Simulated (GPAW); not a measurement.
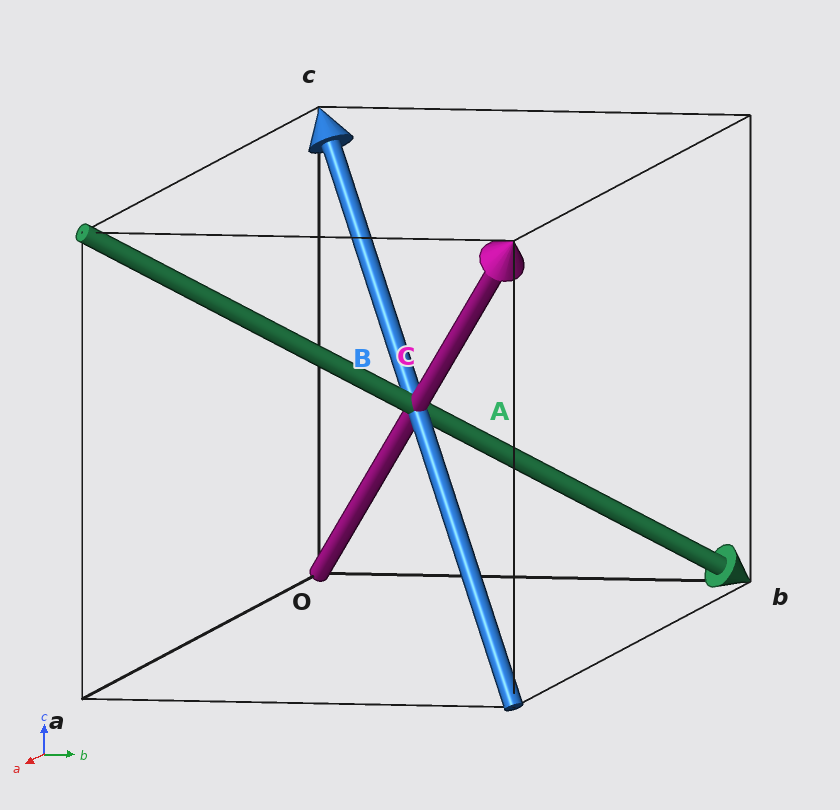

Each arrow starts at a corner of the unit cell and ends on its surface; where a tip isn't a corner, dashed lines run from it parallel to the axes. Crystal: TiP, a cell listed in the Materials Project, as set up for an electronic-structure calculation. All values are computed from the atomic coordinates in the standard setting (tolerance 0.002 Å).

a = 4.234 Å, b = 4.234 Å, c = 4.871 Å, α = 90.00°, β = 90.00°, γ = 120.00°.

Index the directions.

Answer. Arrow A runs from (1, 0, 1) to (0, 1, 0), so [−1 1 −1], in four indices [−1 1 0 −1]; Arrow B runs from (1, 1, 0) to (0, 0, 1), so [−1 −1 1], in four indices [−1 −1 2 3]; Arrow C runs from (0, 0, 0) to (1, 1, 1), so [1 1 1], in four indices [1 1 −2 3].

How long is the vector ua + vb + wc in each case, and what angles do the directions make?

Answer. A 8.804 Å; B 6.454 Å; C 6.454 Å. A–B: 114.7°. A–C: 114.7°. B–C: 82.0°.

In P6_3/mmc, No. 194, how many directions are equivalent to A (Laue class 6/mmm, both senses counted)?

Answer. 12.

Cost: the PBE single point behind this (4 atoms in its input) took 1.8 min on one thread of Arm Neoverse N1. The host was shared with other jobs.
